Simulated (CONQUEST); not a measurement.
**Energy of Zn along an even scaling of the cell**

System: Zn (P6₃/mmc, 4 atoms in the cell).
Method: Kohn-Sham DFT of a periodic cell, PBEsol, PseudoDojo NC PBEsol, no spin polarisation (CONQUEST 1.3).

The 7 runs differ only in the geometry, by an even scaling of the cell at fixed fractional positions. The structure derives from an entry of the Crystallography Open Database.

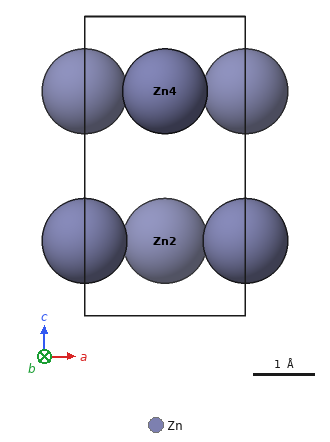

Figure 1. The structure of run 4 (spheres-only view of the cell of the calculation, along the b axis; atoms are numbered from 1 in the order of the input). An atom can appear more than once, as a periodic image.

### Input of run 4
```
IO.Title Zn
IO.Coordinates coords.dat
IO.FractionalAtomicCoords T
IO.Iprint 2
IO.Iprint_init 1
General.NumberOfSpecies 1
General.PseudopotentialType hamann
AtomMove.TypeOfRun static
AtomMove.FullStress T
Grid.PointsAlongX 32
Grid.PointsAlongY 48
Grid.PointsAlongZ 48
DM.SolutionMethod diagon
Diag.MPMesh T
Diag.GammaCentred T
Diag.MPMeshX 10
Diag.MPMeshY 6
Diag.MPMeshZ 6
Diag.kT 0.00183747
minE.SCTolerance 1e-6
SC.MaxIters 100
IO.AtomChargeOutput T
%block ChemicalSpeciesLabel
1 65.390 Zn
%endblock
```

Command:
```bash
OMP_NUM_THREADS=1 Conquest
```

Lattice vectors (Å) and fractional positions of run 4:
```
   2.670000    0.000000    0.000000
   0.000000    4.624576    0.000000
   0.000000    0.000000    4.966000
Zn  0.000000  0.333333  0.250000
Zn  0.500000  0.833333  0.250000
Zn  0.000000  0.666667  0.750000
Zn  0.500000  0.166667  0.750000
```

Run 3 has the same physical settings and fractional positions; its lattice vectors (Å) are:
```
   2.652080    0.000000    0.000000
   0.000000    4.593537    0.000000
   0.000000    0.000000    4.932670
```

### Results, with one run withheld

| run | volume per atom (Å³) | free energy per atom, from the lowest run given (meV) | pressure (GPa) |
| --- | --- | --- | --- |
| 1 | 14.410 | 3.39 | 2.69 |
| 2 | 14.716 | 0.00 | 0.75 |
| 3 | 15.023 | ? | ? |
| 4 | 15.330 | 3.24 | −2.50 |
| 5 | 15.636 | 9.24 | −3.70 |
| 6 | 15.943 | 17.58 | −4.93 |
| 7 | 16.249 | 27.81 | −5.86 |

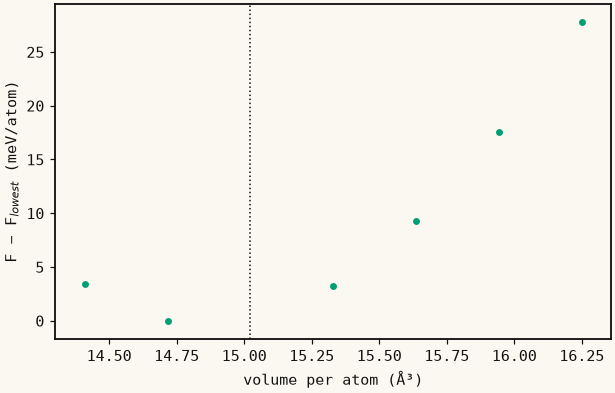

Figure 2. Free energy per atom of the runs given; the dotted line marks run 3.

Estimate the energy of run 3 from the others.

A cubic polynomial in V^(−2/3) (the Birch–Murnaghan form), fitted to the 6 runs given, misses them by at most 0.06 meV per atom. With x = V^(−2/3) − 0.16185 Å⁻², it reads F = 3.7367 − 2272.6 x + 3.0512e+05 x² + 1.6961e+06 x³ (meV per atom). At run 3 it gives 0.07 meV per atom, and the run itself gives 0.02. The slope of the fit gives a pressure −dF/dV of −0.91 GPa there, and the run prints −0.77 GPa. The two needn't agree exactly: the fit is approximate, and the printed stress is taken on a finite basis. The fit has its minimum at 14.857 Å³ per atom, where V d²F/dV² gives 84.9 GPa. Cell shape and fractional positions are held, so this is the stiffness under even scaling; the relaxed bulk modulus wasn't computed.

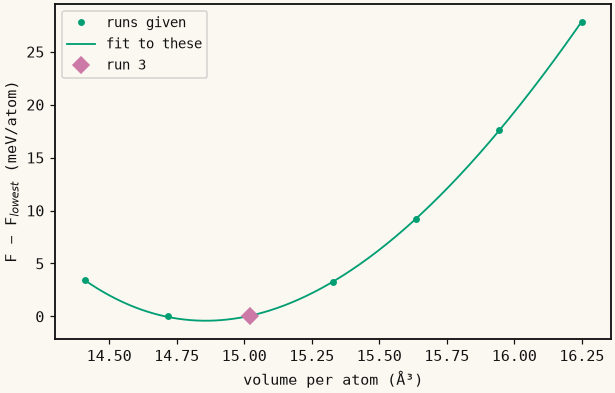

Figure 3. The fit and the withheld run.

### Some lines of the output (run 3)
```
[...]
          DFT Total Energy                 :      -835.589054333695458 Ha
          Free Energy (E-TS)               :      -835.616773608404742 Ha
          DFT Total Energy                 :      -835.616377192919117 Ha
          Free Energy (E-TS)               :      -835.616756171083466 Ha
          DFT Total Energy                 :      -835.616402587818925 Ha
          Free Energy (E-TS)               :      -835.616757183864024 Ha
          DFT Total Energy                 :      -835.616403429811044 Ha
          Free Energy (E-TS)               :      -835.616757418116322 Ha
          DFT Total Energy                 :      -835.616403859355387 Ha
          Free Energy (E-TS)               :      -835.616757426464801 Ha
          DFT Total Energy                 :      -835.616403880587086 Ha
      | Free Energy as E-TS      =      -835.616757426464801 Ha
      |* DFT total energy        =      -835.616403880587086 Ha
    force: Average pressure:     -0.77357115 GPa
```

Notes: With a small basis of atomic orbitals these values can differ much from converged plane-wave results.

Timing: 7 timed runs behind this (PBEsol equation of state) took 55 to 63 s of wall time each (median 59 s), on one thread of Intel Xeon 6975P-C (Granite Rapids). The hosts were shared with other jobs, which can slow a run.
